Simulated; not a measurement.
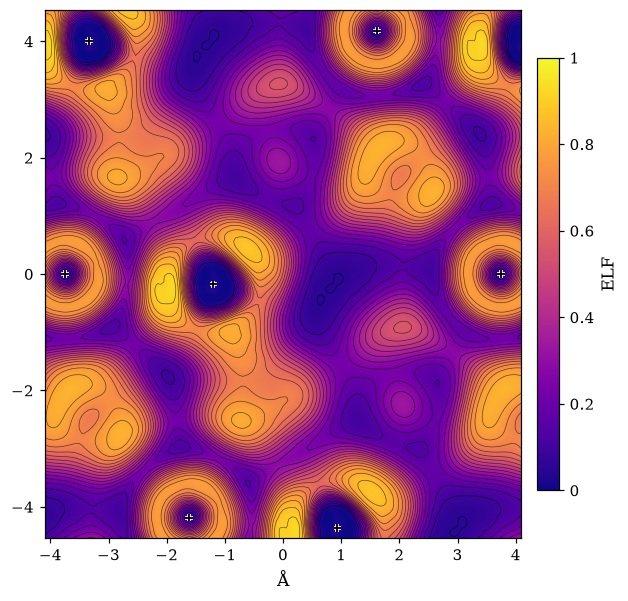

The electron localisation function on a plane through atoms (crosses mark nuclei in the plane).

These are results of DFT PBEsol, scalar-relativistic, plane waves, PAW, not measurements.

Candidates:
A. Ni3Se2, a = 5.94 Å, b = 5.94 Å, c = 7.12 Å, α = 90.00°, β = 90.00°, γ = 120.00°. Space group R32; computed without spin polarisation.
B. NbB2, a = 3.12 Å, b = 3.12 Å, c = 3.33 Å, α = 90.00°, β = 90.00°, γ = 120.00°. Space group P6/mmm; changed on purpose from its base cell (volume × 1.03, shape and atoms relaxed); computed pressure about −8 GPa in this cell; computed without spin polarisation.
C. NbP2, a = 8.82 Å, b = 3.24 Å, c = 7.49 Å, α = 90.00°, β = 118.94°, γ = 90.00°. Space group Cm; a structure from a database of computed crystals, not necessarily the ambient phase; changed on purpose from its base cell (atom 3 (P) moved +0.067 A along Cartesian [0 0 1]); not relaxed (largest force 0.6 eV/Å).

> Which candidate gave the map?

Candidate C: NbP2 on the (110) plane of the conventional cell, which holds Nb and P. Nb–P (2.56 Å): the ELF peaks at about 0.95 in the valence shell of P, 0.7 Å from its nucleus, and is about 0.50 at the midpoint.

Wall-clock times: PBEsol fixed-volume relaxation (3 atoms), 17 s on one thread of Arm Neoverse V2; PBEsol single point (6 atoms), 2.2 min on one thread of Arm Neoverse V2; PBEsol cell relaxation (5 atoms), 11 min on one thread of Arm Neoverse V1. Each time covers all that its run computed. The hosts were shared, so the times are rough. The program was a development build.
